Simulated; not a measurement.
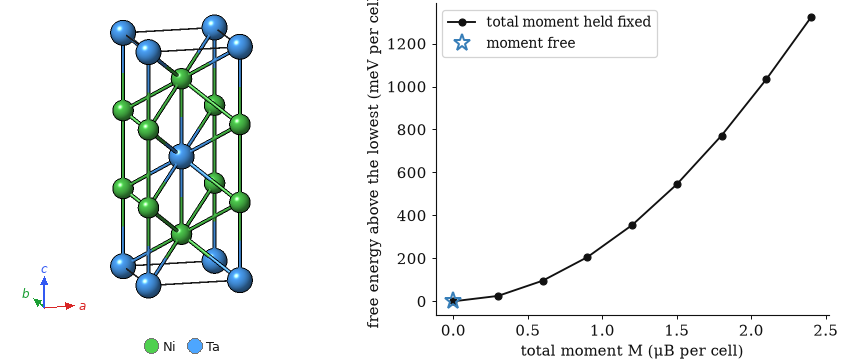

Beside the plot: the structure in its conventional cell.

Fixed-spin-moment scan.
TaNi2 (I4/mmm, 3 atoms in the cell); the program, DFT, LDA, PAW, plane waves, scalar-relativistic; cutoff 420 eV, 9×9×12 k-mesh, Fermi–Dirac smearing of 0.1 eV, collinear spins.

What does the curve say about the magnetic state?

Among the held moments the energy is lowest at M = 0 μB. The best free run ends at M = 0.0 μB, at or below every held value. Antiparallel orders weren't tried, and these are the states found from these starts; lower ones may exist.

Cost: 11 timed runs behind this (inputs of 3 atoms) took 9.3 to 27 s of wall time each (median 19 s), on 2 threads (processor not recorded). The program was a development build.
